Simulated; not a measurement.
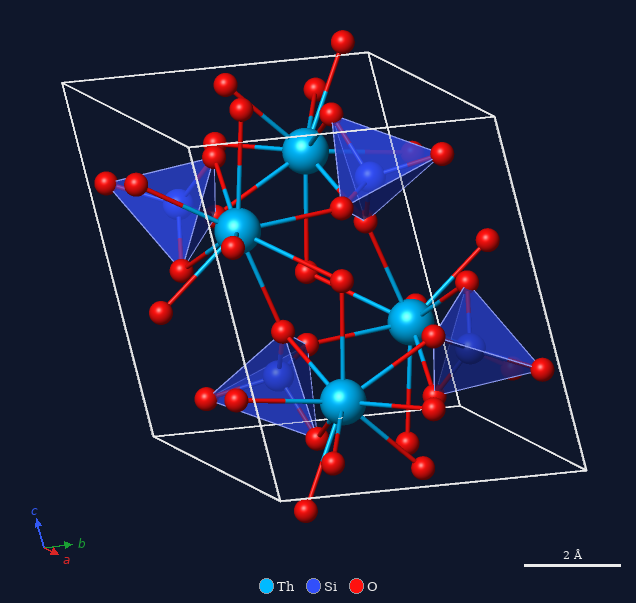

This polyhedral model is shown slightly off an axis. Thin lines show the conventional unit cell, with boundary atoms drawn in all their periodic places. Some neighbours outside the box are added.

Cell parameters: a = 6.55 Å, b = 7.02 Å, c = 8.14 Å, α = 90.00°, β = 125.70°, γ = 90.00°.

The composition is ThSiO$_{4}$.

### To which atoms is each Si bonded?

Each Si has four O in a distorted tetrahedral arrangement at about 1.6 Å.

### What are the neighbours of Th?

Each Th has nine O at about 2.4 to 2.8 Å.

### What is the topology of the bonding, in broad terms?

The bonds build a three-dimensional framework.

### Identify the polyhedra and their connectivity.

The polyhedra are SiO4 tetrahedra; they share no atoms with one another.

The structure was taken from a structure as deposited in the Crystallography Open Database. Earlier steps of the study may have refined or changed the cell and positions. An electronic-structure calculation with the program was run on it.

Timing: the r2SCAN single point behind this (24 atoms in its input) needed 53 s of wall time on 8 threads of Arm Neoverse N1. Launch command: `dft run input.yaml --threads 8 --pin off --max-ram 14336MiB --backend cpu --events-out ev --progress --plain --runs-dir out`. The host was shared, and the program was a development build.
